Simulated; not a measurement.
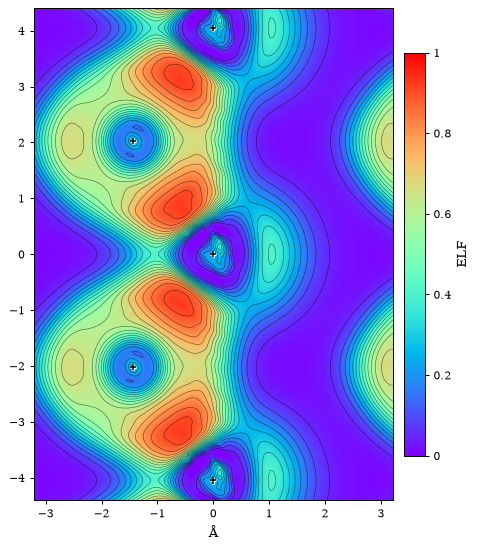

The ELF on a plane through atoms (crosses mark nuclei in the plane).

These are results of DFT PBE, scalar-relativistic, plane waves, PAW, not measurements.

Candidates:
A. Ti$_{26}$Ge (cell with a defect), a = 7.93 Å, b = 7.93 Å, c = 8.50 Å, α = 90.00°, β = 90.00°, γ = 120.00°. Computed without spin polarisation.
B. Al$_{8}$As$_{8}$H$_{6}$C$_{2}$SO (slab), a = 8.10 Å, b = 8.10 Å, c = 26.84 Å, α = 90.00°, β = 90.00°, γ = 120.00°. 
C. AlAs, a = 5.73 Å, b = 5.73 Å, c = 5.73 Å, α = 90.00°, β = 90.00°, γ = 90.00°. Space group F-43m.

**Which system is this?**

Candidate C: AlAs on the (011) plane of the conventional cell, which holds Al and As. Al–As (2.48 Å): the ELF peaks at about 0.90 between the atoms; localised, covalent bonding.

Time and hardware: 3 timed runs behind this (inputs of 2 to 27 atoms) needed 9 s to 4.9 min of wall time each, on 1 to 4 threads of various AMD EPYC, Arm Neoverse and Intel Xeon processors. The hosts were shared, and the program was a development build.
